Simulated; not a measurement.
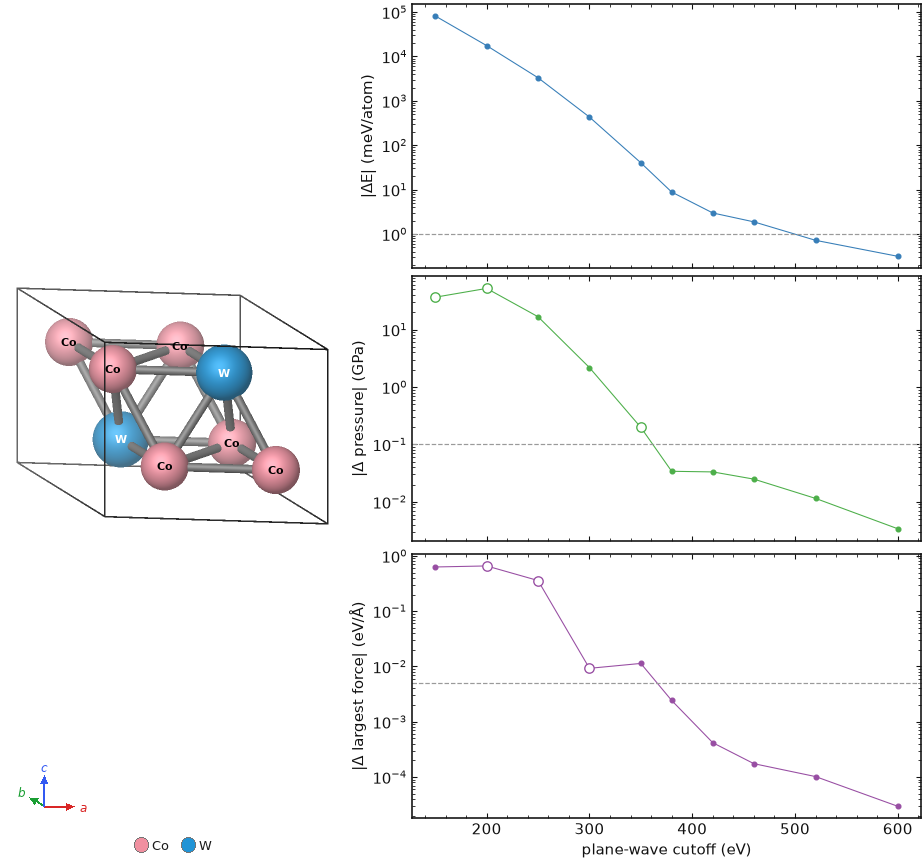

Beside the plot: the structure in its conventional cell.

Scan of the plane-wave cutoff (density cutoff scaled with it).
The run: Co3W (P6_3/mmc, 8 atoms in the cell), by DFT PBE, scalar-relativistic, plane waves, PAW; 12×12×10 k-mesh, Gaussian smearing of 0.1 eV, collinear spins.
ΔE is the free energy less its value at the largest setting, 700 eV.
Dashed lines or grey bands mark the tolerance: 1 meV/atom, 0.1 GPa and 0.005 eV/Å.
On logarithmic panels, open markers lie below the reference value and filled ones above.
The pressure holds the program's Pulay correction for the finite basis; without it, low cutoffs would be much further off.
The atoms sit off their equilibrium sites.
Values: 150 eV, 200 eV, 250 eV, 300 eV, 350 eV, 380 eV, 420 eV, 460 eV, 520 eV, 600 eV and 700 eV.

What is enough for the free energy to 1 meV/atom?

Answer. The free energy is within 1 meV/atom of the largest setting's value from 520 eV on. It is off by 82000 meV/atom at 150 eV, 40 meV/atom at 350 eV and 1.9 meV/atom at 460 eV (always above it). The smaller bases give higher energies, which fall towards the limit as the basis grows.

How does the pressure behave (tolerance 0.1 GPa)?

Answer. The pressure is within 0.1 GPa of the largest setting's value from 380 eV on. It is off by 37 GPa at 150 eV, 52 GPa at 200 eV, 17 GPa at 250 eV and 0.2 GPa at 350 eV.

How does the largest force behave (tolerance 0.005 eV/Å)?

Answer. The largest force is within 0.005 eV/Å of the largest setting's value from 380 eV on. It is off by 0.63 eV/Å at 150 eV, 0.66 eV/Å at 200 eV, 0.36 eV/Å at 250 eV and 0.011 eV/Å at 350 eV.

Cost: 11 timed runs behind this (PBE single point; inputs of 8 atoms) took 2.3 to 6.7 min of wall time each (median 3.6 min), on 2 threads of AMD EPYC (Zen 3) or Intel Xeon at 2.5 GHz (Skylake/Cascade Lake). Launch command: `dft run input.yaml --threads 2 --pin off --max-ram 5120MiB --backend cpu --events-out ev --progress --plain --runs-dir out`. The hosts were shared with other jobs. The program was a development build.
